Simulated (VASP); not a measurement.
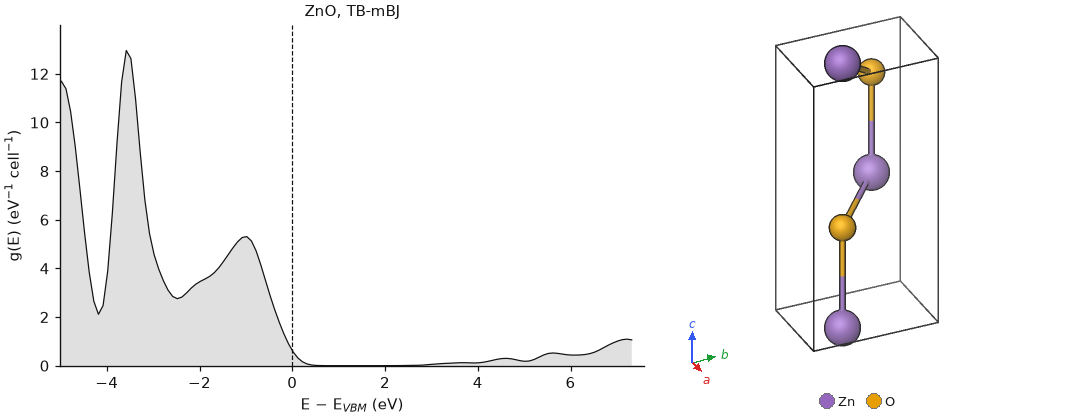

Density of states of wurtzite ZnO, space group P6_3mc, 4 atoms in the cell (a = 3.249 Å, c = 5.206 Å (hexagonal axes)), beside the structure. Method: TB-mBJ, VASP PAW PBE potentials, release 64 (Zn, O), no spin polarisation, no spin-orbit coupling, 9×9×5 k mesh, 520 eV cutoff, Gaussian smearing of 0.03 eV (VASP). Energies are counted from the top of the valence band. The DOS curve is built from the levels of the k mesh with Gaussians 0.55 eV wide, which also blur the band edges; ripples of that width can come from the mesh.

There is a gap; over the k points computed it is 2.58 eV (direct to within 0.02 eV). Within the window shown, the tallest peak of the filled states lies 3.6 eV under the valence-band top, at about 13 states per eV and cell.

The PAW data sets were made with another functional. This is a model potential built to give gaps, with no total energy.

Time and hardware: the TB-mBJ band structure behind this (4 atoms in its input) needed 98 s of wall time on 2 MPI ranks of Intel Xeon Platinum 8488C (Sapphire Rapids). Command: `mpirun -np 2 vasp_std > vasp.out`. The host was shared, so the time is rough.
